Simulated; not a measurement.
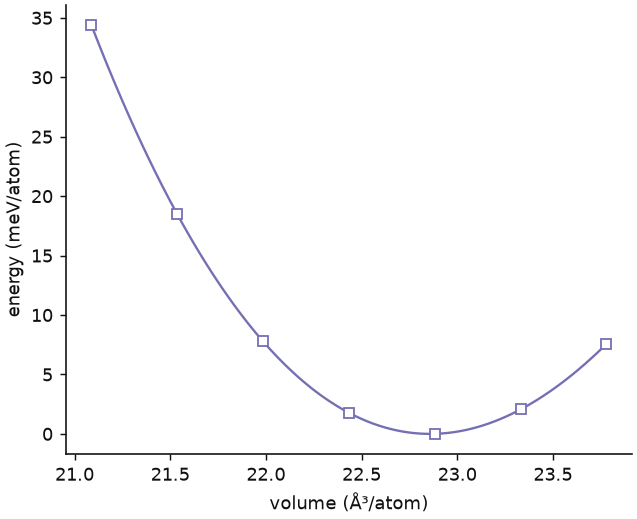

Plotted: energy against volume for As, space group Cmce (No. 64).

Starting cell:
```yaml
crystal:
  lattice:
    - [1.82500, -5.50000, 0.00000]
    - [1.82500, 5.50000, 0.00000]
    - [0.00000, 0.00000, 4.47000]
  atoms:
    - { symbol: As, position: [0.39000, 0.61000, 0.56000] }
    - { symbol: As, position: [0.89000, 0.11000, 0.94000] }
    - { symbol: As, position: [0.61000, 0.39000, 0.44000] }
    - { symbol: As, position: [0.11000, 0.89000, 0.06000] }
```

How it was computed, with an electronic-structure code: plane-wave DFT, no spin polarisation; energies at scaled volumes of the given cell, shape and fractions fixed, counted from the fit's minimum, third-order Birch-Murnaghan fit. Level: r2SCAN.

- k mesh: 8×8×6
- occupations: Fermi–Dirac
- smearing width: 0.05 eV
- potentials: built-in PAW
- wave cutoff: 500 eV
- density cutoff: 2000 eV

This calculation gives: equilibrium volume 22.86 Å³/atom and bulk modulus 69.9 GPa.

Now the level changes from r2SCAN to PBEsol. The second calculation uses wave cutoff 420.0 eV. What happens?

The equilibrium volume falls from 22.86 to 22.34 Å³/atom (−2.3 %) and the bulk modulus hardly changes (69.9 and 70.7 GPa).

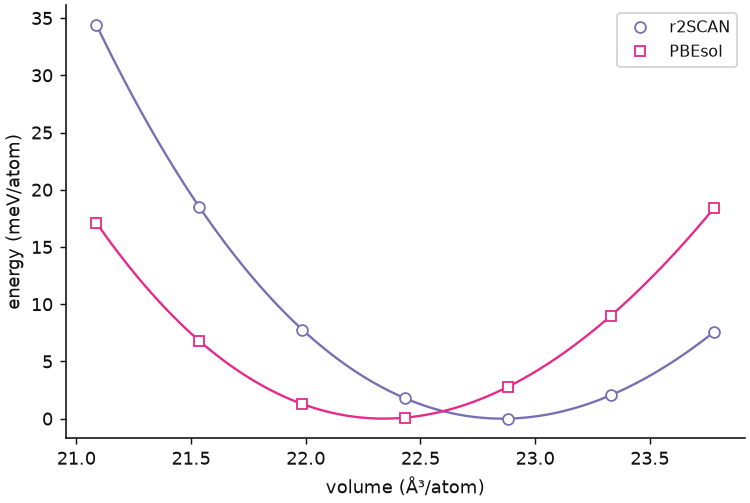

The two results together.

For both, limits of the calculation: the atomic fractions, and in a volume scan the shape, are frozen while scaling, which makes layered, chain and framework solids too stiff.

V0 and the bulk modulus come from third-order Birch–Murnaghan fits.

Wall times with 4 atoms in the input: PBEsol single point (7 runs), 9.4 to 15 s each; r2SCAN single point (7 runs), 19 to 29 s each; PBEsol equation of state, 82 s; r2SCAN equation of state, 2.9 min. They ran on one thread of Intel Xeon at 2.3 GHz. This isn't a like-for-like benchmark. The hosts were shared with other jobs. The program was a development build.
